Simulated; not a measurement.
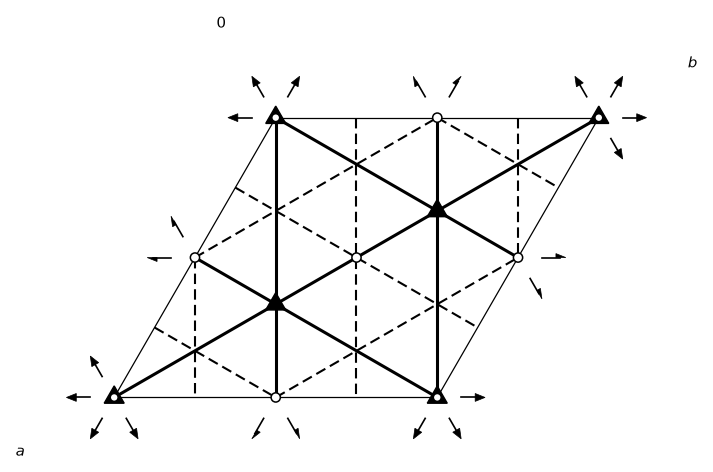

Symmetry elements of a space group, projected down c, computed from the operations of a computed or model structure of composition ZrS2.

Graphical symbols as in the International Tables (origin upper left, heights as fractions; handed screw axes are marked by their printed symbols).

**Identify the space group.**

No. 164, P-3m1; primitive trigonal (hexagonal lattice), point group -3m, 12 general positions a cell.

**List the elements shown.**

−3 axes along c at (0, 0); 3 axes along c at (1/3, 2/3), (2/3, 1/3); inversion centres at (0, 0), (0, 1/2), (1/2, 0), (1/2, 1/2); mirror planes holding c and [1 2 0] or [2 1 0] or [−1 1 0]; in-plane glide planes holding c and [1 2 0] or [2 1 0] or [−1 1 0]; 2 axes along [1 1 0] at height 0; 2 axes along a at height 0; 2 axes along b at height 0; 2₁ axes along [1 1 0] at height 0; 2₁ axes along a at height 0; 2₁ axes along b at height 0. Heights repeat every half period; positions are (a, b) fractions, modulo 1.

**Write the general positions (in any order).**

x, y, z
−x, −y, −z
−y, x−y, z
y, −x+y, −z
−x+y, −x, z
x−y, x, −z
y, x, −z
−y, −x, z
x−y, −y, −z
−x+y, y, z
−x, −x+y, −z
x, x−y, z

The calculation behind this (3 atoms in its input) took 21 s on one thread (processor not recorded). The program was a development build.
